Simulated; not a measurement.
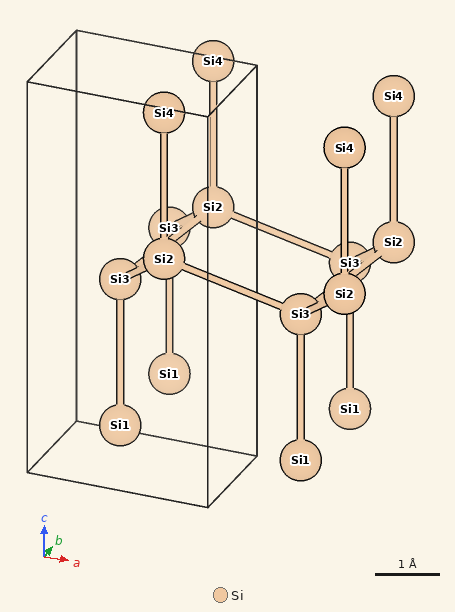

The starting point is solid Si (set up in P6_3/mmc). A ball-and-stick model of the cell of the calculation, repeated 2 × 2 × 1 with one cell outlined, seen from a free direction.

Computed with DFT r2SCAN, scalar-relativistic, plane waves, PAW. Set-up: plane-wave cutoff 500 eV; occupations gaussian; no spin polarisation. The k-mesh is chosen for each cell (12×12×6, 12×12×8). Smearing widths differ between the runs.

Now this is done to it. Every silicon atom is replaced by iridium, which gives Ir. Cell and atoms are relaxed again (to zero pressure within 0.1 GPa, forces under 0.01 eV/Å).

Q: What is the effect?

A: The volume per atom goes from 20.16 to 21.20 Å³. The gap on the k-mesh of 0.61 eV closes: the variant is metallic. Cell: a = b 3.832 → 3.932 Å (+2.6 %), c 6.342 → 6.331 Å (−0.2 %). Volume +5.1 %. The space group stays P6_3/mmc (No. 194).

The changed structure in the same view:

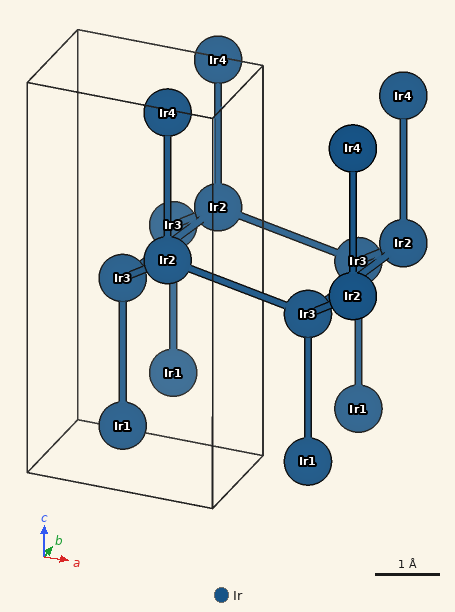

Of two of the runs behind this (r2SCAN cell relaxation; inputs of 4 atoms), the shorter needed 60 s of wall time and the longer 2.1 min, on one thread of AMD EPYC (Zen 3) or Arm Neoverse V2. The hosts were shared, and the program was a development build.
